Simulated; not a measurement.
Sn$_{2}$Ge: geometry relaxation

The run: geometry relaxation of Sn$_{2}$Ge (P6₃/mmc, 6 atoms in the cell). Method and program: DFT r2SCAN, scalar-relativistic, plane waves, PAW, no spin polarisation.

The structure was made by swapping elements on the sites of another compound; it need not be a known phase. It belongs to a series of runs on one base structure; here: Ni -> Sn on all its sites, cell and atoms relaxed. Figures and captions count atoms from 1; the log counts them from 0 in places.

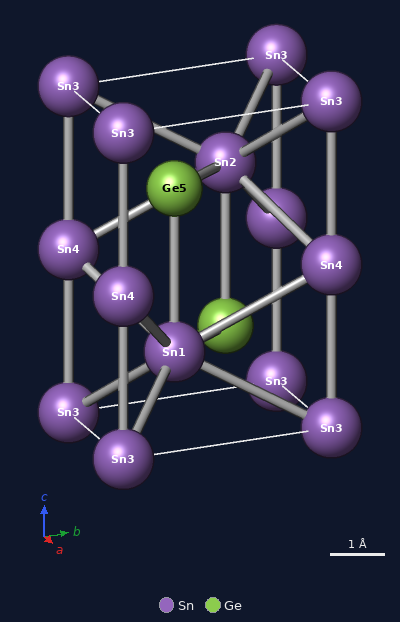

*The starting structure (ball-and-stick view of the cell of the calculation, seen slightly off an axis; atoms are numbered from 1 in the order of the input).*

## Results in brief

- outcome: converged
- space group (tolerance 0.01 Å): P6₃/mmc (194)
- electrons treated: 84
- free energy: −32758.2803 eV
- Fermi energy: 11.054 eV
- gap on the k-point mesh: none (metallic)
- pressure: −0.04 GPa
- final volume: 145.06 Å³
- largest force (length of the vector) at the end: under 0.001 eV/Å
- final cell: a = 5.200 Å, b = 5.200 Å, c = 6.195 Å, α = 90.00°, β = 90.00°, γ = 120.00°
- hardware: 1 thread of Arm Neoverse V2, 24 GiB of memory available, shared host
- wall time: 3.5 min
- peak memory: 1 GiB

## Input
```yaml
crystal:
  lattice:
    - [5.192431273, 0.0, 0.0]
    - [-2.5962156364, 4.4967773898, 0.0]
    - [0.0, 0.0, 6.1963967487]
  atoms:
    - { symbol: Sn, position: [0.6666666667, 0.3333333333, 0.25] }
    - { symbol: Sn, position: [0.3333333333, 0.6666666667, 0.75] }
    - { symbol: Sn, position: [0.0, 0.0, 0.0] }
    - { symbol: Sn, position: [0.0, 0.0, 0.5] }
    - { symbol: Ge, position: [0.6666666667, 0.3333333333, 0.75] }
    - { symbol: Ge, position: [0.3333333333, 0.6666666667, 0.25] }
basis:
  ecutwfc: 500
kpoints:
  mp_grid: { grid: [12, 12, 6] }
hamiltonian:
  xc: r2scan
scf:
  occupations: { method: gaussian, width: 0.1 }
output:
  forces: true
  stress: true
  eigenvalues: true
relax:
  adjacent_minimum: "off"
  f_tol: 0.01
  max_steps: 60
  cell: { stress_tol: 0.1 }
```

Launch command:
```bash
dft run input.yaml --threads 1 --pin off --max-ram 2560MiB --backend cpu --events-out ev --progress --plain --runs-dir out
```

## Output
```
Engine: dft, aarch64-unknown-linux-gnu
Pseudopotentials: kind: paw
Pseudopotential: Sn, paw, valence charge 14, recommended cutoff 500 eV (meta_gga), Sn.paw
Pseudopotential: Ge, paw, valence charge 14, recommended cutoff 500 eV (meta_gga), Ge.paw
Functional definition: r2SCAN
  parameter k0 = 0.174
  parameter k1 = 0.065
  parameter a1 = 4.9479
  exchange = r2scan_x(k0 = k0, k1 = k1, a1 = a1)
  correlation = r2scan_c
Crystal: 6 atoms, lattice volume = 144.681 Å³
Basis set: ecut = 500 eV, 3671 PW (Γ), exchange–correlation on 160×160×192 points (64 copies of the dense FFT grid, shifted against one another)
Bands: 51, of which v1, the nominal top of the filled ones, is band 42 counted from 1 (41 counted from 0)
Symmetry: 24 space group operations
Space group: P63/mmc (ITA 194), of the structure as read, at distance tolerance 5.2e-5 Å
k-points: 76 of 864
Non-local potential: Sn, projectors of the file, l = 0: 2, l = 1: 2, l = 2: 2, l = 3: 2
Non-local potential: Ge, projectors of the file, l = 0: 2, l = 1: 2, l = 2: 3, l = 3: 1
PAW form: soft (Blöchl's): semilocal exchange-correlation on the pseudo side does not see the compensation charge
PAW frozen core: Sn, regenerated for the run's functional (the file was generated under x = pbe(κ = 0.804, μ = 0.2195149727645171), c = pbe(β = 0.06672455060314922))
PAW frozen core: Ge, regenerated for the run's functional (the file was generated under x = pbe(κ = 0.804, μ = 0.2195149727645171), c = pbe(β = 0.06672455060314922))
PAW one-centre angular grid: Sn, 590 points (default); XC on 249 of its mesh's 2787 points in the sphere
PAW one-centre angular grid: Ge, 590 points (default); XC on 160 Gauss nodes
Initial density: superposition of atomic densities (neutral atoms: chi_scale 0, normalization atom), corrected by the library's trained network
Initial wavefunctions: pseudopotential atomic-orbital guess
Functional: x = r2scan, c = r2scan; τ floored in thin density (d = 2e-4 eV/Å³)
SCF iter   1: F=—  HF=-32758.239049 eV  |F-HF|=—  |Δ(HF+E_count)|=         —  Δρ=6.23e-3  dr2=2.94e-2  dr2_τ=1.79e-3  ethr=1.77e-3  ⟨swp⟩=7.1  Hψ=15167  notcnv=0  defer=9
preconditioner: auto → Kerker (q_TF=auto, 2.492 Å⁻¹)  [metal: Δε(μ)=0.009 eV  Ē_g=21.005 eV  σ=0.100 eV  W_gap=0.05  n_scr=40 (ndim 8)  ℏωp=28.3 eV  f_vac=0.000  D(μ)=2.35/eV (n_scr^D=8)]
SCF iter   2: F=—  HF=-32758.277837 eV  |F-HF|=—  |Δ(HF+E_count)|=   3.88e-2  Δρ=2.49e-3  dr2=6.64e-3  dr2_τ=1.24e-4  ethr=3.50e-5  ⟨swp⟩=2.0  Hψ=8154  notcnv=0  defer=199
SCF iter   3: F=—  HF=-32758.279235 eV  |F-HF|=—  |Δ(HF+E_count)|=   1.40e-3  Δρ=1.40e-3  dr2=2.49e-3  dr2_τ=3.03e-5  ethr=7.90e-6  ⟨swp⟩=2.4  Hψ=5788  notcnv=0  defer=199
SCF iter   4: F=—  HF=-32758.279972 eV  |F-HF|=—  |Δ(HF+E_count)|=   7.37e-4  Δρ=2.42e-4  dr2=1.17e-4  dr2_τ=9.23e-7  ethr=2.97e-6  ⟨swp⟩=2.0  Hψ=4614  notcnv=0  defer=199
SCF iter   5: F=—  HF=-32758.280073 eV  |F-HF|=—  |Δ(HF+E_count)|=   1.01e-4  Δρ=1.24e-4  dr2=2.46e-5  dr2_τ=2.41e-7  ethr=1.39e-7  ⟨swp⟩=2.1  Hψ=6073  notcnv=0  defer=199
SCF iter   6: F=—  HF=-32758.280120 eV  |F-HF|=—  |Δ(HF+E_count)|=   4.69e-5  Δρ=3.55e-5  dr2=2.70e-6  dr2_τ=1.72e-8  ethr=2.93e-8  ⟨swp⟩=2.1  Hψ=6459  notcnv=0  defer=199
SCF iter   7: F=—  HF=-32758.280123 eV  |F-HF|=—  |Δ(HF+E_count)|=   2.52e-6  Δρ=1.06e-5  dr2=1.80e-7  dr2_τ=1.80e-9  ethr=3.22e-9  ⟨swp⟩=2.0  Hψ=6918  notcnv=0  defer=199
SCF iter   8: F=-32758.280123 eV  HF=-32758.280123 eV  |F-HF|=1.70e-9  |Δ(HF+E_count)|=   7.02e-8  Δρ=2.39e-6  dr2=8.95e-9  dr2_τ=7.50e-11  ethr=1.19e-10  ⟨swp⟩=10.1  Hψ=15246  notcnv=0
SCF 1 converged in 8 iterations: F = -32758.280123 eV  dr2 = 8.95e-9
  greatest PAW one-centre occupation: 0.998 electrons in one spin orbital (limit 2), on the Ge atom at site 5 (counted from 0), in its partial waves of l = 2
relax step   1: F+E_penalty+E_count = -32758.28012268 eV  Δ(F+E_penalty+E_count) = +0.000e0 eV  max|allowed force component| = 3.007e-17 eV/Å  Δτ_max = 0.0000 Å  P = +0.105 GPa  Ω = 144.681 Å³  (8 SCF iters, dr2 threshold 1.00e-7 eV, accepted)
Crystal: 6 atoms, lattice volume = 145.060 Å³
Initial density: handed on by an earlier stage of this run
Initial wavefunctions: those handed on with the density
iter 1 solved again at ethr=1.28e-8 eV; its pass at ethr=3.10e-3 eV (dr2=1.07e-5 eV) is discarded
SCF iter   1: F=—  HF=-32758.279826 eV  |F-HF|=—  |Δ(HF+E_count)|=         —  Δρ=7.18e-5  dr2=9.76e-6  dr2_τ=9.47e-5  ethr=1.28e-8  ⟨swp⟩=3.2  Hψ=19887  notcnv=0
preconditioner: auto → Kerker (q_TF=auto, 2.491 Å⁻¹)  [metal: Δε(μ)=0.008 eV  Ē_g=20.901 eV  σ=0.100 eV  W_gap=0.04  n_scr=40 (ndim 8)  ℏωp=28.3 eV  f_vac=0.000  D(μ)=2.50/eV (n_scr^D=20)]
SCF iter   2: F=—  HF=-32758.280246 eV  |F-HF|=—  |Δ(HF+E_count)|=   4.20e-4  Δρ=4.87e-5  dr2=5.77e-6  dr2_τ=3.44e-8  ethr=1.16e-8  ⟨swp⟩=2.8  Hψ=8093  notcnv=0
SCF iter   3: F=—  HF=-32758.280246 eV  |F-HF|=—  |Δ(HF+E_count)|=   2.73e-7  Δρ=2.84e-5  dr2=1.88e-6  dr2_τ=9.65e-9  ethr=6.86e-9  ⟨swp⟩=1.1  Hψ=3885  notcnv=0
SCF iter   4: F=-32758.280246 eV  HF=-32758.280246 eV  |F-HF|=9.97e-9  |Δ(HF+E_count)|=   9.77e-8  Δρ=3.83e-6  dr2=1.98e-8  dr2_τ=5.26e-10  ethr=6.75e-11  ⟨swp⟩=5.3  Hψ=16566  notcnv=0
SCF 2 converged in 4 iterations: F = -32758.280246 eV  dr2 = 1.98e-8
relax step   2: F+E_penalty+E_count = -32758.28024592 eV  Δ(F+E_penalty+E_count) = -1.232e-4 eV  max|allowed force component| = 5.089e-17 eV/Å  Δτ_max = 0.0000 Å  P = -0.043 GPa  Ω = 145.060 Å³  energy of the carried Pulay correction = -4.622e-5 eV  (4 SCF iters, dr2 threshold 5.67e-8 eV, accepted)
Initial wavefunctions: pseudopotential atomic-orbital guess (no wavefunctions were taken with the density)
iter 1 solved again at ethr=4.55e-7 eV; its pass at ethr=3.10e-3 eV (dr2=3.82e-4 eV) is discarded
SCF iter   1: F=—  HF=-32758.280261 eV  |F-HF|=—  |Δ(HF+E_count)|=         —  Δρ=1.07e-5  dr2=2.15e-8  dr2_τ=3.31e-9  ethr=4.55e-7  ⟨swp⟩=2.9  Hψ=23160  notcnv=0
eigensolver tolerance schedule: the retry pair's looser diagonalisation over-reported the residual by 17797.48 of it (diagonalisation noise at an unbounded share of the residual, at the tolerance the schedule requests for it); recorded, not acted on — ethr = c·dr2/N_el stays at c = 1.0e-1
preconditioner: auto → Kerker (q_TF=auto, 2.491 Å⁻¹)  [metal: Δε(μ)=0.008 eV  Ē_g=20.901 eV  σ=0.100 eV  W_gap=0.05  n_scr=40 (ndim 8)  ℏωp=28.3 eV  f_vac=0.000  D(μ)=2.49/eV (n_scr^D=20)]
SCF iter   2: F=—  HF=-32758.280292 eV  |F-HF|=—  |Δ(HF+E_count)|=   3.13e-5  Δρ=6.02e-6  dr2=1.46e-8  dr2_τ=5.88e-9  ethr=2.55e-11  ⟨swp⟩=4.0  Hψ=10346  notcnv=0
SCF iter   3: F=—  HF=-32758.280293 eV  |F-HF|=—  |Δ(HF+E_count)|=   5.14e-7  Δρ=2.80e-6  dr2=4.85e-9  dr2_τ=1.10e-9  ethr=1.73e-11  ⟨swp⟩=2.0  Hψ=7086  notcnv=0
SCF iter   4: F=—  HF=-32758.280293 eV  |F-HF|=—  |Δ(HF+E_count)|=   1.21e-7  Δρ=8.07e-7  dr2=4.37e-10  dr2_τ=9.77e-11  ethr=5.77e-12  ⟨swp⟩=2.0  Hψ=6328  notcnv=0
SCF iter   5: F=-32758.280293 eV  HF=-32758.280293 eV  |F-HF|=1.46e-11  |Δ(HF+E_count)|=   6.42e-9  Δρ=2.32e-7  dr2=1.09e-10  dr2_τ=1.02e-12  ethr=1.00e-12  ⟨swp⟩=5.8  Hψ=12865  notcnv=0
SCF 3 converged in 5 iterations: F = -32758.280293 eV  dr2 = 1.09e-10
relax step   3: F+E_penalty+E_count = -32758.28029303 eV  Δ(F+E_penalty+E_count) = -4.711e-5 eV  max|allowed force component| = 4.626e-17 eV/Å  Δτ_max = 0.0000 Å  P = -0.043 GPa  Ω = 145.060 Å³  stress off target by 8.91e-2 GPa  SCF on the basis re-selected at this cell (its energy is not comparable with the rows above)  (5 SCF iters)
```

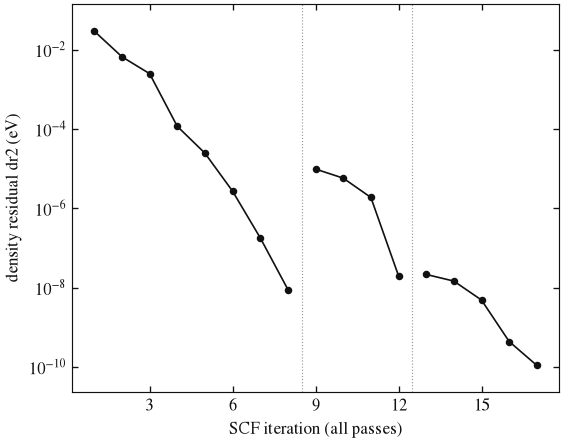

*Convergence of the self-consistent field: density residual dr2 against the SCF iteration. The dotted lines part the SCF passes of the relaxation: geometry steps, rejected trials and re-solves on a re-selected basis.*

The passes take 8, 4 and 5 iterations.

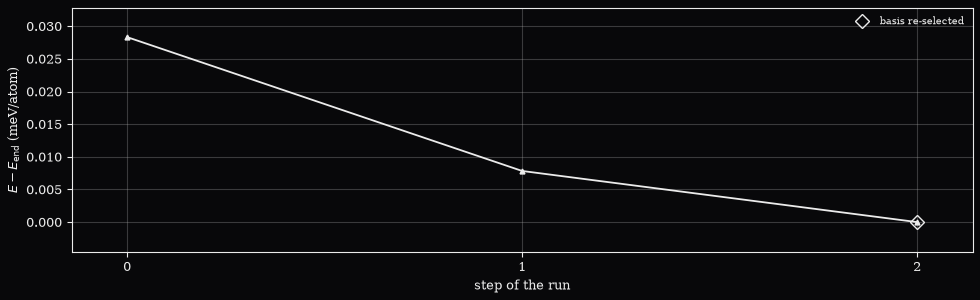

*Progress of the relaxation, step by step (the first geometry is step 0 here and step 1 in the log).*

The atoms keep their places relative to the cell (all moves are under 0.005 Å). The volume changes by +0.3 %, with a = b 5.192 → 5.200 Å (+0.1 %), c 6.196 → 6.195 Å (0.0 %). Distances before and after: Sn1–Ge6 2.998 → 3.002 Å. The space group stays P6_3/mmc (No. 194). After 1 geometry step the energy has fallen by next to nothing (0.0 meV per atom). All forces vanish by symmetry, so only the cell relaxes. The pressure goes from 0.10 to −0.04 GPa. A last SCF at the same geometry on a re-selected plane-wave basis shifts the energy by next to nothing (0.0 meV per atom). (Atoms are counted from 1 in the order of the input.)

```
basis re-selected at this cell: Δ(F+E_penalty+E_count) = -4.711e-5 eV, ΔP = +0.000 GPa vs the last step (what re-selecting the basis moved, of the pressure what is left beyond the Pulay correction that the steps carried, after the strain that the cell walked since its last selection, with what the two solves' SCF thresholds leave and, on support functions, any second-order correction that the steps lacked; it is no measure of the basis error at this ecutwfc). This SCF's stress stands 8.91e-2 GPa from its target on what of the cell is left free (relax.cell.stress_tol is 1.00e-1 GPa) and its largest allowed force component is 4.63e-17 eV/Å (relax.f_tol is 1.00e-2 eV/Å): within both
SCF converged after 5 iterations
Free energy (F): -32758.280293 eV
Harris-Foulkes:  -32758.280293 eV  (|F-HF|=1.46e-11)
Internal energy: -32758.267819 eV  (E = F + TS)
E sigma→0 (E₀):  -32758.274056 eV
Entropy (-TS):   -0.012474 eV (-2.079 meV/atom)
Fermi energy:    11.053935 eV
--- Per-component energies (eV) ---
  E_band       = -595.693648
  E_kinetic    = 962.670012
  E_local      = -7640.871017  (includes V_loc(G=0)·N_el)
  E_nonlocal   = 700.425862
  E_hartree    = 3993.106698
  E_xc         = -1637.643917
  E_vxc        = -555.374904  (∫ρ·V_xc dr)
  E_paw        = -20692.251927  (= ΣΔE_a)
  E_vpaw       = -2083.712453  (= ΣTr[D̂ρ^β])
  E_aug_tail   = 0.000027  (compensation charges beyond the density's cutoff)
  E_vtau       = 34.955423  (kinetic-family band-sum trace: ∫τ·v_τ [+ j·A + Jᵃ·Aᵃ] dr)
  E_ewald      = -8444.473305
  E_core_change = 0.769748  (= ΣΔE_core)
  E_smearing   = -0.012474  (= −TS)
  E_closure    = -0.000000  (closes the sum)
  Σ components = -32758.280293   (vs F -32758.280293, Δ=0.00e0)
--- Forces (eV/Å), atoms counted from 1 ---
  atom   1  Sn    -0.00000000    -0.00000000     0.00000000
  atom   2  Sn     0.00000000     0.00000000     0.00000000
  atom   3  Sn    -0.00000000    -0.00000000     0.00000000
  atom   4  Sn     0.00000000    -0.00000000    -0.00000000
  atom   5  Ge    -0.00000000    -0.00000000     0.00000000
  atom   6  Ge     0.00000000     0.00000000     0.00000000
  max |Σ_I F_I| component: 1.39e-17 eV/Å
--- Stress (GPa, compression-positive) ---
       -0.020378       0.000000       0.000000
        0.000000      -0.020378       0.000000
        0.000000       0.000000      -0.089088
  P = ⅓ Tr σ = -0.0433 GPa (-0.433 kbar)
--- Band table (eV; the first three rows and the last of 76) ---
  k-point 0: bands = ["-14.2712", "-14.2712", "-14.2708", "-14.2708", "-14.2657", "-14.2647", "-14.2603", "-14.2603", "-14.2567", "-14.2567", "-11.5969", "-11.5021", "-11.5021", "-11.4509", "-11.4509", "-11.4383", "-11.4383", "-11.3618", "-11.3618", "-11.2658", "-11.2194", "-11.2177", "-11.2177", "-11.1971", "-11.1949", "-11.1949", "-11.1902", "-11.1902", "-11.1725", "-11.1725", "-1.3978", "1.9847", "3.8195", "4.9393", "4.9408", "8.0383", "8.0383", "8.1279", "8.1279", "8.2096", "9.7767", "9.9803", "10.2575", "10.2575", "10.2738", "12.1363", "12.1363", "12.9427", "12.9427", "14.8565", "15.6933"]
  k-point 1: bands = ["-14.2712", "-14.2712", "-14.2708", "-14.2708", "-14.2652", "-14.2643", "-14.2600", "-14.2600", "-14.2569", "-14.2569", "-11.5750", "-11.4939", "-11.4939", "-11.4506", "-11.4506", "-11.4386", "-11.4386", "-11.3717", "-11.3717", "-11.2889", "-11.2175", "-11.2164", "-11.2164", "-11.1997", "-11.1997", "-11.1988", "-11.1854", "-11.1854", "-11.1726", "-11.1726", "-1.2820", "1.3619", "4.4028", "5.0070", "5.2190", "7.6458", "8.1402", "8.1402", "8.2559", "8.2559", "8.7314", "10.0182", "10.0182", "11.1007", "11.1872", "11.1872", "11.4009", "13.5247", "14.0757", "14.0757", "16.1366"]
  k-point 2: bands = ["-14.2711", "-14.2711", "-14.2709", "-14.2709", "-14.2642", "-14.2637", "-14.2592", "-14.2592", "-14.2574", "-14.2574", "-11.5153", "-11.4723", "-11.4723", "-11.4500", "-11.4500", "-11.4382", "-11.4382", "-11.3974", "-11.3974", "-11.3504", "-11.2138", "-11.2134", "-11.2134", "-11.2053", "-11.2053", "-11.2033", "-11.1797", "-11.1797", "-11.1734", "-11.1734", "-0.9348", "0.4291", "4.9162", "5.1645", "6.0711", "6.8623", "8.3159", "8.4378", "8.4378", "8.6362", "8.6362", "9.4827", "9.4827", "10.1262", "10.1262", "11.3371", "12.7529", "13.2063", "15.6728", "15.6728", "16.7411"]
  k-point 75: bands = ["-14.2721", "-14.2721", "-14.2712", "-14.2712", "-14.2633", "-14.2633", "-14.2584", "-14.2584", "-14.2581", "-14.2581", "-11.4484", "-11.4484", "-11.4410", "-11.4410", "-11.4340", "-11.4340", "-11.4223", "-11.4223", "-11.4185", "-11.4185", "-11.2129", "-11.2129", "-11.2027", "-11.2027", "-11.1976", "-11.1976", "-11.1973", "-11.1973", "-11.1926", "-11.1926", "1.8106", "1.8106", "2.4966", "2.4966", "2.6382", "2.6382", "9.9654", "9.9654", "10.3273", "10.3273", "10.9787", "10.9787", "11.3182", "11.3182", "11.7639", "11.7639", "12.4315", "12.4315", "16.2371", "16.2371", "17.1903"]
--- Relaxed structure (2 steps of the walk, 2 accepted, 1 SCFs on fresh bases) ---
  F+E_penalty+E_count = -32758.28029303 eV   max|allowed force component| = 4.626e-17 eV/Å   (the final SCF, on the basis selected at the relaxed cell)
  cell:  # Å, volume = 145.0597 Å³
    - [5.199692494472389, -5.781558780144295e-11, 0.0]
    - [-2.5998462471861243, 4.503065792109273, 0.0]
    - [0.0, 0.0, 6.19527720490606]
  atoms:
    - { symbol: Sn, position: [0.6666666666666666, 0.33333333333333337, 0.25] }
    - { symbol: Sn, position: [0.3333333333333333, 0.6666666666666667, 0.75] }
    - { symbol: Sn, position: [-1.3946149401228938e-35, 7.138185776812281e-36, 0.0] }
    - { symbol: Sn, position: [-5.979752737117383e-36, 1.0707278665410233e-35, 0.5] }
    - { symbol: Ge, position: [0.6666666666666666, 0.33333333333333337, 0.75] }
    - { symbol: Ge, position: [0.3333333333333333, 0.6666666666666667, 0.25] }
```

## Trajectory as extended XYZ (Å, eV, eV/Å), 3 frames, from step=1 to step=3
```
6
Lattice="5.1924 0.0000 0.0000 -2.5962 4.4968 0.0000 0.0000 0.0000 6.1964" Properties=species:S:1:pos:R:3:forces:R:3 step=1 energy=-32758.28012 pressure_GPa=0.10
Sn    2.5962    1.4989    1.5491    0.0000   0.0000   0.0000
Sn    0.0000    2.9979    4.6473    0.0000   0.0000   0.0000
Sn    0.0000    0.0000    0.0000    0.0000   0.0000   0.0000
Sn    0.0000    0.0000    3.0982    0.0000   0.0000   0.0000
Ge    2.5962    1.4989    4.6473    0.0000   0.0000   0.0000
Ge    0.0000    2.9979    1.5491    0.0000   0.0000   0.0000
6
Lattice="5.1997 0.0000 0.0000 -2.5998 4.5031 0.0000 0.0000 0.0000 6.1953" Properties=species:S:1:pos:R:3:forces:R:3 step=2 energy=-32758.28025 pressure_GPa=-0.04
Sn    2.5998    1.5010    1.5488    0.0000   0.0000   0.0000
Sn    0.0000    3.0020    4.6465    0.0000   0.0000   0.0000
Sn    0.0000    0.0000    0.0000    0.0000   0.0000   0.0000
Sn    0.0000    0.0000    3.0976    0.0000   0.0000   0.0000
Ge    2.5998    1.5010    4.6465    0.0000   0.0000   0.0000
Ge    0.0000    3.0020    1.5488    0.0000   0.0000   0.0000
6
Lattice="5.1997 0.0000 0.0000 -2.5998 4.5031 0.0000 0.0000 0.0000 6.1953" Properties=species:S:1:pos:R:3:forces:R:3 step=3 energy=-32758.28029 pressure_GPa=-0.04
Sn    2.5998    1.5010    1.5488    0.0000   0.0000   0.0000
Sn    0.0000    3.0020    4.6465    0.0000   0.0000   0.0000
Sn    0.0000    0.0000    0.0000    0.0000   0.0000   0.0000
Sn    0.0000    0.0000    3.0976    0.0000   0.0000   0.0000
Ge    2.5998    1.5010    4.6465    0.0000   0.0000   0.0000
Ge    0.0000    3.0020    1.5488    0.0000   0.0000   0.0000
```
